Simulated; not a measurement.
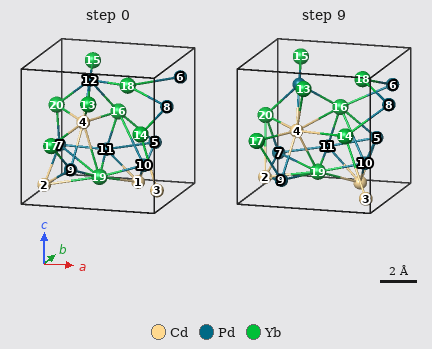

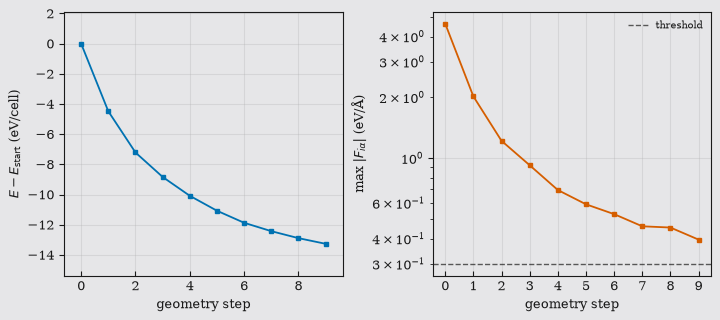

First and last geometry of a relaxation of an amorphous cell of composition Yb2CdPd2 (coarse preliminary run), with the history of the run. A ball-and-stick model of the cell of the calculation, seen from a free direction.

Computed with DFT PBE, scalar-relativistic, plane waves, PAW. Set-up: plane-wave cutoff 420 eV; k-point mesh 1 × 1 × 1; occupations gaussian; smearing width 0.1 eV; no spin polarisation; atoms relaxed in a fixed cell; force threshold 0.3 eV/Å; at most 10 steps.

What do the curves and the structures tell?

Answer. The relaxation stopped without meeting its thresholds, so the last structure isn't shown to be converged. It used up its limit of 10 steps. Over 9 geometry steps the energy falls by 13.265 eV per cell of the calculation. Largest force component: 4.6 eV/Å at the start, 0.4 eV/Å at the end. The atom that moves furthest is Yb18 (1.20 Å along [2 0 1]). Largest moves by element: Yb 1.20 Å, Pd 1.14 Å, Cd 0.73 Å. The cell stays as it was. Near-neighbour distances that change, for instance: Pd12–Yb18 2.422 → 3.833 Å, Cd4–Yb14 4.792 → 3.494 Å, Pd9–Yb13 4.095 → 2.818 Å, Cd3–Pd8 4.334 → 3.163 Å. New near contacts form, among them: Cd1–Cd3 (3.63 → 2.86 Å), Cd2–Yb18 (3.72 → 3.04 Å), Pd10–Yb20 (3.89 → 3.04 Å), Pd5–Pd10 (3.55 → 2.67 Å). Near contacts open, among them: Pd12–Yb18 (2.42 → 3.83 Å). Bond angles that change, for instance: Yb14–Pd8–Yb20 129.8° → 76.3°, Yb15–Pd6–Yb18 136.3° → 85.4°, Cd1–Pd5–Yb14 168.4° → 119.7°. Cost: 22 s on 8 threads of Intel(R) Xeon(R) 6975P-C (Granite Rapids), on a shared host, peak memory 0.81 GiB.

| step | E − E(0), meV/atom | largest force component, eV/Å |
| --- | --- | --- |
| 0 | 0.00 | 4.6323 |
| 1 | -224.11 | 2.0221 |
| 2 | -360.59 | 1.2187 |
| 3 | -441.66 | 0.9227 |
| 4 | -504.17 | 0.6958 |
| 5 | -553.63 | 0.5912 |
| 6 | -593.58 | 0.5285 |
| 7 | -621.36 | 0.4601 |
| 8 | -644.49 | 0.4537 |
| 9 | -663.24 | 0.3953 |

Limits of the set-up: the k-point mesh may be coarse for a cell with partly filled bands; the periodic images lie only 7.9 Å apart, so the values are limited by the cell's size; 4f states are treated without a Hubbard U.
